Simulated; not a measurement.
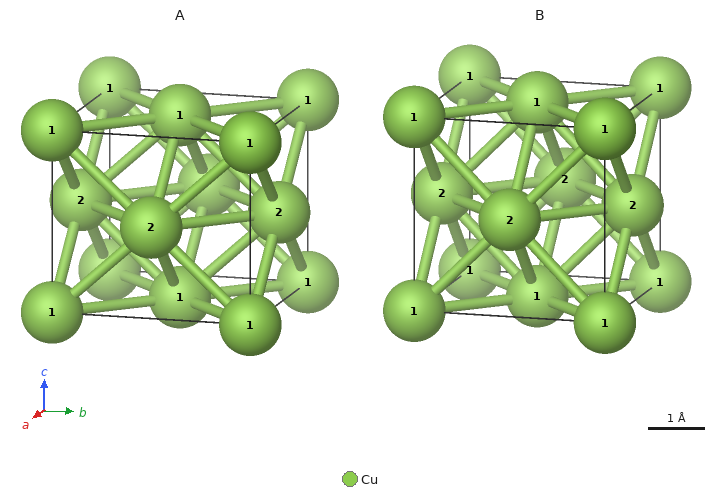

Two geometries of solid Cu (set up in Fm-3m): one is the relaxed structure, the other was perturbed away from it. The picture is a ball-and-stick view of the conventional cell (2 times the calculation's cell), seen slightly off an axis. Lengths and directions refer to the drawn axes.

Theory: DFT r2SCAN, scalar-relativistic, plane waves, PAW. Settings: plane-wave cutoff 500 eV; k-point mesh 20 × 20 × 14; occupations gaussian; smearing width 0.1 eV; no spin polarisation.

Which is the distorted one, and what does the distortion cost?

Structure A is the perturbed one. Biaxial strain in the a–b plane, +4.0 %, is applied. The c axis and the atoms are relaxed. The drawn cell changes as follows: a = b 3.577 → 3.720 Å (+4.0 %), c 3.577 → 3.362 Å (−6.0 %); the volume changes by +1.7 %. No atom moves by more than 0.005 Å relative to the cell. Near-neighbour distances before and after: Cu–Cu 2.529 → 2.507 to 2.630 Å. The space group (tolerance 0.01 Å) goes from Fm-3m (No. 225) to I4/mmm (No. 139). Energy change: +11.5 meV per atom. Pressure: 0.0 GPa before, −2.4 GPa after. The principal stresses (compression positive) are 0.0 GPa along c and −3.6 GPa across it. Both are metals.

Wall times with 2 atoms in the input, where recorded: r2SCAN single point, 30 s on one thread of Arm Neoverse V2; r2SCAN cell relaxation, 8.7 min on one thread of Intel Xeon at 2.5 GHz (Skylake/Cascade Lake). This isn't a like-for-like benchmark. The hosts were shared, and the program was a development build.
